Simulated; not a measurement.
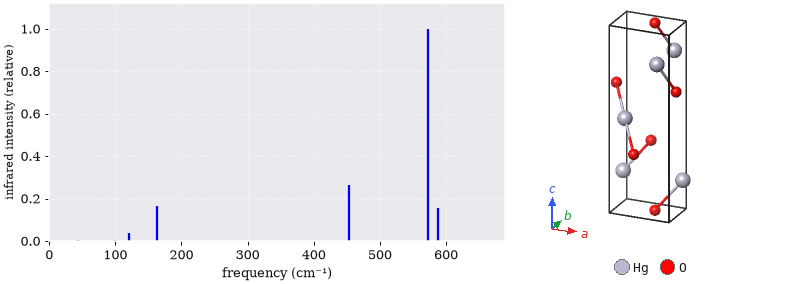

The figure shows the infrared spectrum of the zone-centre phonons for HgO, space group P3_121 (No. 152). The spectrum is scaled to its strongest line. These are zero-field (TO) frequencies; inactive modes don't show. The conventional cell is drawn beside the plot.

Starting cell:
```xyz
6
Lattice="3.8408 0.0000 0.0000 -1.9204 3.3262 0.0000 0.0000 0.0000 9.0461" Properties=species:S:1:pos:R:3 pbc="T T T"
Hg    0.3899    0.6754    4.5230
Hg   -1.5304    2.6508    1.5077
Hg    3.0609    0.0000    7.5384
O     1.1363    1.9682    0.0000
O    -0.7840    1.3580    6.0307
O     1.5681    0.0000    3.0154
```

Calculation: infrared-active and silent optical phonons at the zone centre of an insulator with atoms at rest in the given cell, intensity summed over the level, zero macroscopic field, imaginary frequencies are negative; PAW. Level: PBE, no spin polarisation.

- wave cutoff: 420 eV
- k mesh: 9×9×4
- occupations: fixed
- volume relative to the relaxed cell: 1.02

Q: Which are the strongest infrared lines?

A: The strongest infrared line is at 573.2 cm⁻¹, followed by 453.1 (26 % of it), 163.4 (16 % of it) and 588.4 (16 % of it).

Note: odd k mesh can miss points on the zone edge.

Run time: the PBE phonon run behind this took 6.7 min (wall time) on 2 threads (processor not recorded). The program was a development build.
